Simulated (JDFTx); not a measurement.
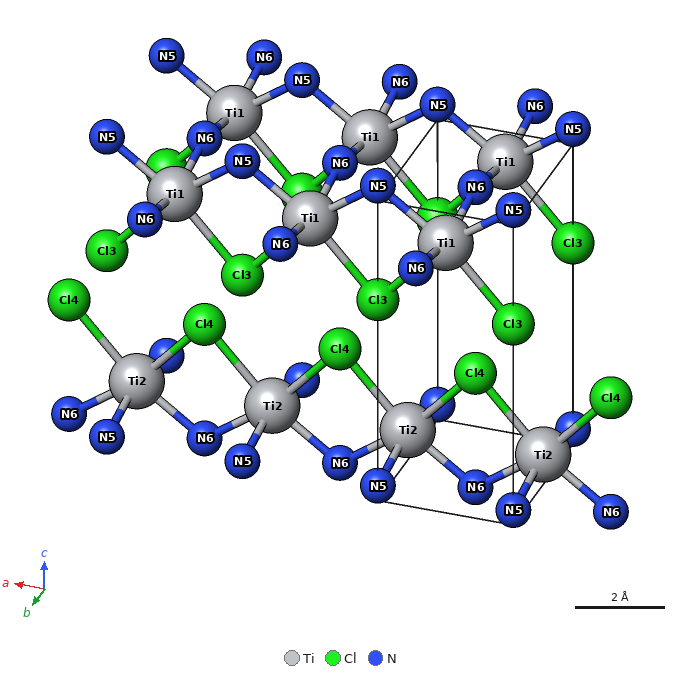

*The structure as given in the input (ball-and-stick view of the cell of the calculation, repeated 3 × 1 × 1, seen at an oblique angle; bonded neighbours outside the cell are drawn too; atoms are numbered from 1 in the order of the input).*

**TiNCl: geometry relaxation (part 1 of 4)**

TiNCl (Pmmn, 6 atoms in the cell), computed with Kohn-Sham DFT of a periodic cell, LDA, PseudoDojo-SR-LDA-0.4.1-standard (JDFTx 1.7.0 (patched build)).

The structure derives from an entry of the Crystallography Open Database. The run did not end well.

## The input
```
lattice Orthorhombic 6.1567277140 7.4398517527 14.7455329505
coords-type Lattice
ion Ti     0.5000000000     0.0000000000     0.9000000000 1
ion Ti     0.0000000000     0.5000000000     0.1000000000 1
ion Cl     0.0000000000     0.0000000000     0.6700000000 1
ion Cl     0.5000000000     0.5000000000     0.3300000000 1
ion N      0.0000000000     0.0000000000     0.0500000000 1
ion N      0.5000000000     0.5000000000     0.9500000000 1

ion-species pseudo/Ti.upf
ion-species pseudo/Cl.upf
ion-species pseudo/N.upf
elec-cutoff 42 336
elec-ex-corr lda-PW
kpoint-folding 3 3 2
elec-smearing Fermi 0.0018374661
elec-n-bands 32
electronic-SCF nIterations 100 energyDiffThreshold 1e-09
electronic-minimize nIterations 30 energyDiffThreshold 1e-7
forces-output-coords Cartesian
lattice-minimize nIterations 40 energyDiffThreshold 1e-6

dump-name run.$VAR
dump End Ecomponents EigStats BandEigs Kpoints Forces Stress ElecDensity Dtot KEdensity
```

Machine: 2 threads of Intel Xeon @ 2.90GHz (Ice Lake), 128 GiB of memory available, shared host.

Command:
```bash
jdftx -c 2 -i TiNCl.in -o TiNCl.out
```

## Log
```
*************** JDFTx 1.7.0 (patched build) ***************

Input parsed successfully to the following command list (including defaults):

basis kpoint-dependent
coords-type Lattice
core-overlap-check vector
coulomb-interaction Periodic
davidson-band-ratio 1.1
dump End Forces ElecDensity KEdensity Dtot BandEigs EigStats Ecomponents Stress Kpoints
dump-name run.$VAR
elec-cutoff 42 336
elec-eigen-algo Davidson
elec-ex-corr lda-PW
elec-n-bands 32 1
elec-smearing Fermi 0.00183747
electronic-minimize  \
	dirUpdateScheme      FletcherReeves \
	linminMethod         DirUpdateRecommended \
	nIterations          30 \
	history              15 \
	knormThreshold       0 \
	maxThreshold         no \
	energyDiffThreshold  1e-07 \
	nEnergyDiff          2 \
	convergeAll          no \
	alphaTstart          1 \
	alphaTmin            1e-10 \
	updateTestStepSize   yes \
	alphaTreduceFactor   0.1 \
	alphaTincreaseFactor 3 \
	nAlphaAdjustMax      3 \
	wolfeEnergy          0.0001 \
	wolfeGradient        0.9 \
	abortOnFailedStep    no \
	fdTest               no
electronic-scf  \
	nIterations	100 \
	energyDiffThreshold	1e-09 \
	residualThreshold	1e-07 \
	mixFraction	0.5 \
	qMetric	0.8 \
	history	10 \
	nEigSteps	2 \
	eigDiffThreshold	1e-08 \
	mixedVariable	Density \
	qKerker	0.8 \
	qKappa	-1 \
	verbose	no \
	mixFractionMag	1.5
exchange-regularization WignerSeitzTruncated
fluid None
fluid-ex-corr lda-TF lda-PZ
fluid-gummel-loop 10 1.000000e-05
fluid-minimize  \
	dirUpdateScheme      PolakRibiere \
	linminMethod         DirUpdateRecommended \
	nIterations          100 \
	history              15 \
	knormThreshold       0 \
	maxThreshold         no \
	energyDiffThreshold  0 \
	nEnergyDiff          2 \
	convergeAll          no \
	alphaTstart          1 \
	alphaTmin            1e-10 \
	updateTestStepSize   yes \
	alphaTreduceFactor   0.1 \
	alphaTincreaseFactor 3 \
	nAlphaAdjustMax      3 \
	wolfeEnergy          0.0001 \
	wolfeGradient        0.9 \
	abortOnFailedStep    no \
	fdTest               no
fluid-solvent H2O 55.338 ScalarEOS \
	epsBulk 78.4 \
	pMol 0.92466 \
	epsInf 1.77 \
	Pvap 1.06736e-10 \
	sigmaBulk 4.62e-05 \
	Rvdw 2.61727 \
	Res 1.42 \
	tauNuc 343133 \
	poleEl 15 7 1
forces-output-coords Cartesian
ion Ti   0.500000000000000   0.000000000000000   0.900000000000000 1
ion Ti   0.000000000000000   0.500000000000000   0.100000000000000 1
ion Cl   0.000000000000000   0.000000000000000   0.670000000000000 1
ion Cl   0.500000000000000   0.500000000000000   0.330000000000000 1
ion N   0.000000000000000   0.000000000000000   0.050000000000000 1
ion N   0.500000000000000   0.500000000000000   0.950000000000000 1
ion-species pseudo/Ti.upf
ion-species pseudo/Cl.upf
ion-species pseudo/N.upf
ion-width 0
ionic-minimize  \
	dirUpdateScheme      L-BFGS \
	linminMethod         DirUpdateRecommended \
	nIterations          0 \
	history              15 \
	knormThreshold       0.0001 \
	maxThreshold         no \
	energyDiffThreshold  1e-06 \
	nEnergyDiff          2 \
	convergeAll          no \
	alphaTstart          1 \
	alphaTmin            1e-10 \
	updateTestStepSize   yes \
	alphaTreduceFactor   0.1 \
	alphaTincreaseFactor 3 \
	nAlphaAdjustMax      3 \
	wolfeEnergy          0.0001 \
	wolfeGradient        0.9 \
	abortOnFailedStep    no \
	fdTest               no
kpoint   0.000000000000   0.000000000000   0.000000000000  1.00000000000000
kpoint-folding 3 3 2
latt-move-scale 1 1 1
latt-scale 1 1 1
lattice Orthorhombic 6.15673 7.43985 14.7455
lattice-minimize  \
	dirUpdateScheme      L-BFGS \
	linminMethod         DirUpdateRecommended \
	nIterations          40 \
	history              15 \
	knormThreshold       0 \
	maxThreshold         no \
	energyDiffThreshold  1e-06 \
	nEnergyDiff          2 \
	convergeAll          no \
	alphaTstart          1 \
	alphaTmin            1e-10 \
	updateTestStepSize   yes \
	alphaTreduceFactor   0.1 \
	alphaTincreaseFactor 3 \
	nAlphaAdjustMax      3 \
	wolfeEnergy          0.0001 \
	wolfeGradient        0.9 \
	abortOnFailedStep    no \
	fdTest               no
lcao-params -1 1e-06 0.00183747
pcm-variant GLSSA13
perturb-minimize  \
	nIterations            0 \
	algorithm              MINRES \
	residualTol            0.0001 \
	residualDiffThreshold  0.0001 \
	CGBypass               no \
	recomputeResidual      no
spintype no-spin
subspace-rotation-factor 1 yes
symmetries automatic
symmetry-threshold 0.0001

---------- Setting up symmetries ----------

Found 8 point-group symmetries of the bravais lattice
Found 8 space-group symmetries with basis
Applied RMS atom displacement 0 bohrs to make symmetries exact.

---------- Initializing the Grid ----------
R =
[      6.15673            0            0  ]
[            0      7.43985            0  ]
[            0            0      14.7455  ]
unit cell volume = 675.421
G =
[    1.02054          0          0  ]
[          0   0.844531          0  ]
[          0          0   0.426108  ]
Minimum fftbox size, Smin = [  52  64  124  ]
Chosen fftbox size, S = [  54  64  126  ]

---------- Initializing tighter grid for wavefunction operations ----------
R =
[      6.15673            0            0  ]
[            0      7.43985            0  ]
[            0            0      14.7455  ]
unit cell volume = 675.421
G =
[    1.02054          0          0  ]
[          0   0.844531          0  ]
[          0          0   0.426108  ]
Minimum fftbox size, Smin = [  36  44  88  ]
Chosen fftbox size, S = [  36  48  90  ]

---------- Exchange Correlation functional ----------
Initalized Slater LDA exchange.
Initalized Perdew-Wang LDA correlation.

---------- Setting up pseudopotentials ----------
Width of ionic core gaussian charges (only for fluid interactions / plotting) set to 0

Reading pseudopotential file 'pseudo/Ti.upf':
  'Ti' pseudopotential, 'SLA  PW   NOGX NOGC' functional
  Generated using ONCVPSP code by D. R. Hamann
  12 valence electrons, 4 orbitals, 6 projectors, 1001 radial grid points, with lMax = 2
    3S    l: 0   occupation:  2.0   eigenvalue: -2.288285
    3P    l: 1   occupation:  6.0   eigenvalue: -1.425511
    3D    l: 2   occupation:  2.0   eigenvalue: -0.164055
    4S    l: 0   occupation:  2.0   eigenvalue: -0.168820
  Core radius for overlap checks: 1.61 bohrs.

Reading pseudopotential file 'pseudo/Cl.upf':
  'Cl' pseudopotential, 'SLA  PW   NOGX NOGC' functional
  Generated using ONCVPSP code by D. R. Hamann
  7 valence electrons, 2 orbitals, 6 projectors, 1001 radial grid points, with lMax = 2
    3S    l: 0   occupation:  2.0   eigenvalue: -0.760433
    3P    l: 1   occupation:  5.0   eigenvalue: -0.319777
  Core radius for overlap checks: 1.71 bohrs.

Reading pseudopotential file 'pseudo/N.upf':
  'N' pseudopotential, 'SLA  PW   NOGX NOGC' functional
  Generated using ONCVPSP code by D. R. Hamann
  5 valence electrons, 2 orbitals, 4 projectors, 1001 radial grid points, with lMax = 1
    2S    l: 0   occupation:  2.0   eigenvalue: -0.676963
    2P    l: 1   occupation:  3.0   eigenvalue: -0.266038
  Core radius for overlap checks: 1.31 bohrs.

Initialized 3 species with 6 total atoms.

Folded 1 k-points by 3x3x2 to 18 k-points.

---------- Setting up k-points, bands, fillings ----------
Reduced to 8 k-points under symmetry.
Computing the number of bands and number of electrons
Calculating initial fillings.
nElectrons:  48.000000   nBands: 32   nStates: 8

----- Setting up reduced wavefunction bases (one per k-point) -----
average nbasis = 8780.611 , ideal nbasis = 8780.973

---------- Setting up ewald sum ----------
Optimum gaussian width for ewald sums = 2.596628 bohr.
Real space sum over 1001 unit cells with max indices [  6  5  3  ]
Reciprocal space sum over 3003 terms with max indices [  5  6  10  ]

---------- Allocating electronic variables ----------
Initializing wave functions:  linear combination of atomic orbitals
Ti pseudo-atom occupations:   s ( 2 2 )  p ( 6 )  d ( 2 )
Cl pseudo-atom occupations:   s ( 2 )  p ( 5 )
N pseudo-atom occupations:   s ( 2 )  p ( 3 )
	FillingsUpdate:  mu: +0.168614130  nElectrons: 48.000000
LCAOMinimize: Iter:   0  F: -166.2987121636146242  |grad|_K:  1.990e-02  alpha:  1.000e+00
	FillingsUpdate:  mu: +0.194835018  nElectrons: 48.000000
LCAOMinimize: Iter:   1  F: -166.7671977476984182  |grad|_K:  1.500e-02  alpha:  1.101e-01  linmin: -4.719e-01  cgtest:  8.256e-01
LCAOMinimize: Encountered beta<0, resetting CG.
[... 17 lines of inner loops ...]
LCAOMinimize: Iter:   9  F: -167.0959350732836128  |grad|_K:  8.791e-06  alpha:  2.621e-01  linmin:  4.754e-04  cgtest:  3.126e-03
	FillingsUpdate:  mu: +0.248629588  nElectrons: 48.000000
LCAOMinimize: Iter:  10  F: -167.0959351824428722  |grad|_K:  5.363e-06  alpha:  2.581e-01  linmin:  1.825e-04  cgtest:  1.123e-03
LCAOMinimize: Converged (|Delta F|<1.000000e-06 for 2 iters).

--------- Lattice Minimization ---------

-------- Electronic minimization -----------
Will mix electronic density at each iteration.
	FillingsUpdate:  mu: +0.248629588  nElectrons: 48.000000
	FillingsUpdate:  mu: +0.238905957  nElectrons: 48.000000
SCF: Cycle:  0   F: -167.188407734674200   dF: -9.247e-02   |Residual|: 2.015e-01   |deigs|: 8.046e-03
	FillingsUpdate:  mu: +0.236794172  nElectrons: 48.000000
SCF: Cycle:  1   F: -167.248290742978696   dF: -5.988e-02   |Residual|: 9.441e-02   |deigs|: 6.484e-03
	FillingsUpdate:  mu: +0.236209130  nElectrons: 48.000000
SCF: Cycle:  2   F: -167.263269307509745   dF: -1.498e-02   |Residual|: 4.639e-02   |deigs|: 1.114e-02
	FillingsUpdate:  mu: +0.237915285  nElectrons: 48.000000
SCF: Cycle:  3   F: -167.268393866730491   dF: -5.125e-03   |Residual|: 1.887e-02   |deigs|: 3.357e-03
	FillingsUpdate:  mu: +0.241772594  nElectrons: 48.000000
SCF: Cycle:  4   F: -167.268802962245161   dF: -4.091e-04   |Residual|: 8.003e-03   |deigs|: 3.041e-03
	FillingsUpdate:  mu: +0.243025975  nElectrons: 48.000000
SCF: Cycle:  5   F: -167.269067907512408   dF: -2.649e-04   |Residual|: 3.593e-03   |deigs|: 7.542e-04
	FillingsUpdate:  mu: +0.243401968  nElectrons: 48.000000
SCF: Cycle:  6   F: -167.269118848402883   dF: -5.094e-05   |Residual|: 2.197e-03   |deigs|: 2.181e-04
	FillingsUpdate:  mu: +0.243832436  nElectrons: 48.000000
SCF: Cycle:  7   F: -167.269129838186331   dF: -1.099e-05   |Residual|: 4.914e-04   |deigs|: 3.427e-04
	FillingsUpdate:  mu: +0.243863527  nElectrons: 48.000000
SCF: Cycle:  8   F: -167.269134254415974   dF: -4.416e-06   |Residual|: 1.534e-04   |deigs|: 3.444e-05
	FillingsUpdate:  mu: +0.243834686  nElectrons: 48.000000
SCF: Cycle:  9   F: -167.269137427649696   dF: -3.173e-06   |Residual|: 1.182e-04   |deigs|: 2.024e-05
	FillingsUpdate:  mu: +0.243804648  nElectrons: 48.000000
SCF: Cycle: 10   F: -167.269140253695866   dF: -2.826e-06   |Residual|: 1.378e-04   |deigs|: 2.302e-05
	FillingsUpdate:  mu: +0.243824543  nElectrons: 48.000000
SCF: Cycle: 11   F: -167.269141635245973   dF: -1.382e-06   |Residual|: 2.633e-04   |deigs|: 1.565e-05
	FillingsUpdate:  mu: +0.243786013  nElectrons: 48.000000
SCF: Cycle: 12   F: -167.269143628527274   dF: -1.993e-06   |Residual|: 2.489e-04   |deigs|: 3.010e-05
	FillingsUpdate:  mu: +0.243772352  nElectrons: 48.000000
SCF: Cycle: 13   F: -167.269144396043515   dF: -7.675e-07   |Residual|: 2.380e-04   |deigs|: 9.415e-06
	FillingsUpdate:  mu: +0.243769472  nElectrons: 48.000000
SCF: Cycle: 14   F: -167.269145136452153   dF: -7.404e-07   |Residual|: 2.816e-04   |deigs|: 2.283e-06
	FillingsUpdate:  mu: +0.243770544  nElectrons: 48.000000
SCF: Cycle: 15   F: -167.269145423743367   dF: -2.873e-07   |Residual|: 3.139e-04   |deigs|: 7.849e-07
	FillingsUpdate:  mu: +0.243769115  nElectrons: 48.000000
SCF: Cycle: 16   F: -167.269145762257978   dF: -3.385e-07   |Residual|: 3.511e-04   |deigs|: 1.622e-06
	FillingsUpdate:  mu: +0.243759203  nElectrons: 48.000000
SCF: Cycle: 17   F: -167.269145969467871   dF: -2.072e-07   |Residual|: 3.431e-04   |deigs|: 9.073e-06
	FillingsUpdate:  mu: +0.243758796  nElectrons: 48.000000
SCF: Cycle: 18   F: -167.269146102777086   dF: -1.333e-07   |Residual|: 3.652e-04   |deigs|: 1.101e-06
	FillingsUpdate:  mu: +0.243761028  nElectrons: 48.000000
SCF: Cycle: 19   F: -167.269146150911524   dF: -4.813e-08   |Residual|: 3.940e-04   |deigs|: 1.971e-06
	FillingsUpdate:  mu: +0.243747342  nElectrons: 48.000000
SCF: Cycle: 20   F: -167.269146269891962   dF: -1.190e-07   |Residual|: 3.785e-04   |deigs|: 1.150e-05
	FillingsUpdate:  mu: +0.243757818  nElectrons: 48.000000
SCF: Cycle: 21   F: -167.269146194665979   dF: +7.523e-08   |Residual|: 4.317e-04   |deigs|: 7.575e-06
	FillingsUpdate:  mu: +0.243764391  nElectrons: 48.000000
SCF: Cycle: 22   F: -167.269146145907996   dF: +4.876e-08   |Residual|: 4.672e-04   |deigs|: 4.698e-06
	FillingsUpdate:  mu: +0.243758818  nElectrons: 48.000000
SCF: Cycle: 23   F: -167.269146180462883   dF: -3.455e-08   |Residual|: 4.584e-04   |deigs|: 4.211e-06
	FillingsUpdate:  mu: +0.243741307  nElectrons: 48.000000
SCF: Cycle: 24   F: -167.269146303227217   dF: -1.228e-07   |Residual|: 4.090e-04   |deigs|: 1.276e-05
	FillingsUpdate:  mu: +0.243736185  nElectrons: 48.000000
SCF: Cycle: 25   F: -167.269146340537077   dF: -3.731e-08   |Residual|: 3.958e-04   |deigs|: 3.837e-06
	FillingsUpdate:  mu: +0.243703925  nElectrons: 48.000000
SCF: Cycle: 26   F: -167.269146535725667   dF: -1.952e-07   |Residual|: 2.940e-04   |deigs|: 2.385e-05
	FillingsUpdate:  mu: +0.243692431  nElectrons: 48.000000
SCF: Cycle: 27   F: -167.269146589148420   dF: -5.342e-08   |Residual|: 2.491e-04   |deigs|: 7.500e-06
	FillingsUpdate:  mu: +0.243686744  nElectrons: 48.000000
SCF: Cycle: 28   F: -167.269146608108485   dF: -1.896e-08   |Residual|: 2.073e-04   |deigs|: 4.354e-06
	FillingsUpdate:  mu: +0.243669273  nElectrons: 48.000000
SCF: Cycle: 29   F: -167.269146659681070   dF: -5.157e-08   |Residual|: 1.373e-04   |deigs|: 1.126e-05
	FillingsUpdate:  mu: +0.243663664  nElectrons: 48.000000
SCF: Cycle: 30   F: -167.269146674233269   dF: -1.455e-08   |Residual|: 1.150e-04   |deigs|: 3.918e-06
	FillingsUpdate:  mu: +0.243661479  nElectrons: 48.000000
SCF: Cycle: 31   F: -167.269146680072367   dF: -5.839e-09   |Residual|: 9.886e-05   |deigs|: 1.578e-06
	FillingsUpdate:  mu: +0.243647238  nElectrons: 48.000000
SCF: Cycle: 32   F: -167.269146698149058   dF: -1.808e-08   |Residual|: 2.508e-05   |deigs|: 9.886e-06
	FillingsUpdate:  mu: +0.243642218  nElectrons: 48.000000
SCF: Cycle: 33   F: -167.269146699376194   dF: -1.227e-09   |Residual|: 8.271e-06   |deigs|: 3.495e-06
	FillingsUpdate:  mu: +0.243642887  nElectrons: 48.000000
SCF: Cycle: 34   F: -167.269146699639151   dF: -2.630e-10   |Residual|: 3.057e-06   |deigs|: 5.777e-07
	FillingsUpdate:  mu: +0.243643236  nElectrons: 48.000000
SCF: Cycle: 35   F: -167.269146699821846   dF: -1.827e-10   |Residual|: 2.235e-06   |deigs|: 6.971e-07
SCF: Converged (|Delta E|<1.000000e-09 for 2 iters).

Setting wave functions to eigenvectors of Hamiltonian
# Lattice vectors:
R =
[      6.15673            0            0  ]
[            0      7.43985            0  ]
[            0            0      14.7455  ]
unit cell volume = 675.421

# Strain tensor in Cartesian coordinates:
[            0            0            0  ]
[            0            0            0  ]
[            0            0            0  ]

# Stress tensor in Cartesian coordinates [Eh/a0^3]:
[  0.000151897            0            0  ]
[            0     0.000232            0  ]
[            0            0  0.000104033  ]

# Ionic positions in lattice coordinates:
ion Ti   0.500000000000000   0.000000000000000   0.900000000000000 1
ion Ti   0.000000000000000   0.500000000000000   0.100000000000000 1
ion Cl   0.000000000000000   0.000000000000000   0.670000000000000 1
ion Cl   0.500000000000000   0.500000000000000   0.330000000000000 1
ion N   0.000000000000000   0.000000000000000   0.050000000000000 1
ion N   0.500000000000000   0.500000000000000   0.950000000000000 1

# Forces in Cartesian coordinates:
force Ti   0.000000000000000   0.000000000000000   0.013402708120588 1
force Ti   0.000000000000000   0.000000000000000  -0.013402708120588 1
force Cl   0.000000000000000   0.000000000000000   0.000562296495718 1
force Cl   0.000000000000000   0.000000000000000  -0.000562296495718 1
force N  -0.000000000000000   0.000000000000000  -0.004294799626031 1
force N  -0.000000000000000   0.000000000000000   0.004294799626031 1

# Energy components:
   Eewald =      -79.0131418032488995
       EH =       76.6501280843599488
     Eloc =     -212.9024301538954376
      Enl =        3.5511652705043879
      Exc =      -32.2028651727459234
 Exc_core =        5.3131750171223100
       KE =       71.3348445495380901
-------------------------------------
     Etot =     -167.2691242083654970
       TS =        0.0000224914563531
-------------------------------------
        F =     -167.2691466998218459

LatticeMinimize: Iter:   0  F: -167.269146699821846  |grad|_K:  3.028e-02
```

Cost: the LDA cell relaxation behind this (6 atoms in its input) was stopped at its time limit after 31 min of wall time on 2 threads of Intel Xeon Platinum 8375C (Ice Lake). The machine was shared with other jobs.
